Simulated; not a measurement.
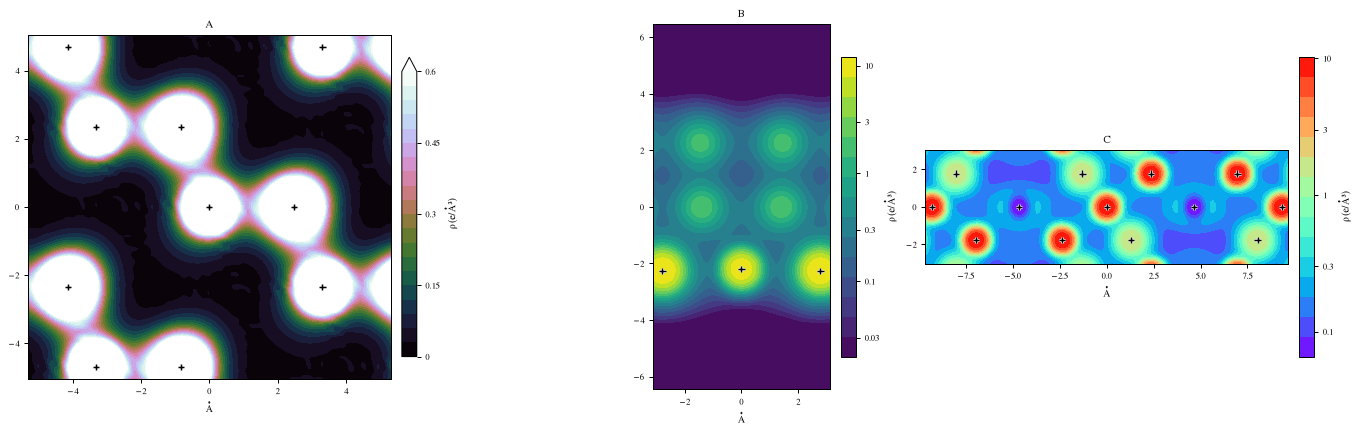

The valence charge density (pseudo) of 3 systems, each on a plane through atoms (crosses mark nuclei in the plane).

Theory: DFT PBE, scalar-relativistic, plane waves, PAW.

System 1: TiPt3 (slab), the (010) plane of the calculation cell, a cut from vacuum to vacuum. Computed without spin polarisation.

```yaml
crystal:
  lattice:
    - [5.58358, 0.00000, 0.00000]
    - [-2.79179, 4.83552, 0.00000]
    - [0.00000, 0.00000, 19.55897]
  atoms:
    - { symbol: Ti, position: [0.66667, 0.33333, 0.38797] }
    - { symbol: Pt, position: [0.17137, 0.82863, 0.38471] }
    - { symbol: Pt, position: [0.17137, 0.34275, 0.38471] }
    - { symbol: Pt, position: [0.65725, 0.82863, 0.38471] }
    - { symbol: Ti, position: [0.33333, 0.66667, 0.50000] }
    - { symbol: Pt, position: [0.83333, 0.16667, 0.50000] }
    - { symbol: Pt, position: [0.83333, 0.66667, 0.50000] }
    - { symbol: Pt, position: [0.33333, 0.16667, 0.50000] }
    - { symbol: Ti, position: [0.00000, 0.00000, 0.61203] }
    - { symbol: Pt, position: [0.49529, 0.50471, 0.61529] }
    - { symbol: Pt, position: [0.49529, 0.99058, 0.61529] }
    - { symbol: Pt, position: [0.00942, 0.50471, 0.61529] }
```

System 2: GaAs, the (100) plane of the calculation cell. Space group F-43m.

```
CELL_PARAMETERS angstrom
-5.74538 -5.74538 5.74538
5.74538 -5.74538 -5.74538
5.74538 5.74538 5.74538
ATOMIC_POSITIONS crystal
Ga 0.25000 0.50000 0.25000
Ga 0.00000 0.50000 0.50000
Ga 0.50000 0.25000 0.25000
Ga 0.25000 0.25000 0.50000
Ga 0.00000 0.25000 0.75000
Ga 0.75000 0.50000 0.75000
Ga 0.50000 0.50000 0.00000
Ga 0.00000 0.75000 0.25000
Ga 0.75000 0.00000 0.25000
Ga 0.50000 0.00000 0.50000
Ga 0.25000 0.00000 0.75000
Ga 0.00000 0.00000 0.00000
Ga 0.75000 0.25000 0.00000
Ga 0.75000 0.75000 0.50000
Ga 0.50000 0.75000 0.75000
Ga 0.25000 0.75000 0.00000
As 0.25000 0.75000 0.25000
As 0.00000 0.75000 0.50000
As 0.50000 0.50000 0.25000
As 0.25000 0.50000 0.50000
As 0.00000 0.50000 0.75000
As 0.75000 0.75000 0.75000
As 0.50000 0.75000 0.00000
As 0.00000 0.00000 0.25000
As 0.75000 0.25000 0.25000
As 0.50000 0.25000 0.50000
As 0.25000 0.25000 0.75000
As 0.00000 0.25000 0.00000
As 0.75000 0.50000 0.00000
As 0.75000 0.00000 0.50000
As 0.50000 0.00000 0.75000
As 0.25000 0.00000 0.00000
```

System 3: Ti3AlC2, the (110) plane of the conventional cell. Space group P6₃/mmc; computed without spin polarisation.

```
CELL_PARAMETERS angstrom
3.07894 0.00000 0.00000
-1.53947 2.66644 0.00000
0.00000 0.00000 18.65883
ATOMIC_POSITIONS crystal
Ti 0.00000 0.00000 0.00000
Ti 0.00000 0.00000 0.50000
Ti 0.33333 0.66667 0.12684
Ti 0.66667 0.33333 0.62684
Ti 0.33333 0.66667 0.37316
Ti 0.66667 0.33333 0.87316
Al 0.00000 0.00000 0.25000
Al 0.00000 0.00000 0.75000
C 0.33333 0.66667 0.56932
C 0.66667 0.33333 0.06932
C 0.33333 0.66667 0.93068
C 0.66667 0.33333 0.43068
```

> Match each panel to its system.

Panel A is system 2, GaAs: the plane holds Ga and As. Ga–As (2.49 Å): ρ at the midpoint is about 0.49 e/Å³, with its minimum of 0.42 e/Å³ about 1.1 Å from Ga. Panel B is system 1, TiPt3: the plane holds Ti and Pt. Panel C is system 3, Ti3AlC2: the plane holds Ti, Al and C. Ti–Al (2.91 Å): ρ at the midpoint is about 0.19 e/Å³.

Wall time of the runs: PBE single point (32 atoms), 5.7 s on 8 threads of AMD EPYC 9R45 (Zen 5); PBE cell relaxation (12 atoms), 50 s on 4 threads of Arm Neoverse V1; PBE relaxation (12 atoms), 3.7 min on 2 threads of Arm Neoverse V1. Launch command of the longest: `dft run input.yaml --threads 2 --pin off --max-ram 5120MiB --backend cpu --events-out ev --progress --plain --runs-dir out`. The times give a sense of scale, and aren't a controlled comparison. The hosts were shared, and the program was a development build.
